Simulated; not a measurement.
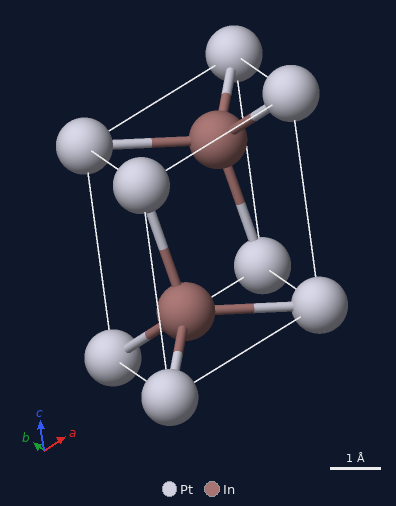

A ball-and-stick picture of a crystal structure, seen slightly off an axis. The simulation cell is drawn as a box.

```
CELL_PARAMETERS angstrom
0.00000 3.19985 3.19985
3.19985 0.00000 3.19985
3.19985 3.19985 0.00000
ATOMIC_POSITIONS crystal
Pt 0.00000 0.00000 0.00000
In 0.25000 0.25000 0.25000
In 0.75000 0.75000 0.75000
```

All computed values are from DFT, PAW plane waves, r2SCAN. Settings: 500 eV cutoff, k-point mesh 9×9×9, Fermi-Dirac smearing of 0.1 eV, no spin polarisation.

> How are the electrons shared out in a Bader analysis?

In +0.68 e; Pt -1.35 e.

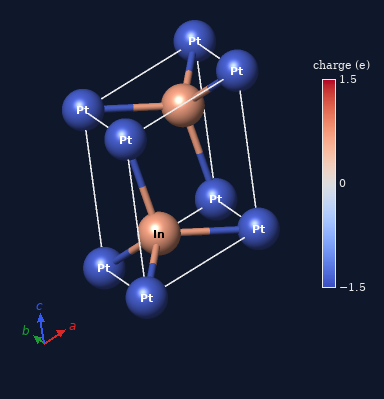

The atoms coloured by those charges.

Where the cell comes from: a structure as deposited in the Crystallography Open Database, scaled to 102.2 % of the listed volume. No relaxation was applied. A calculation with the program used it as input.

The run behind this (3 atoms in its input) needed 47 s on one thread (processor not recorded). The program was a development build.
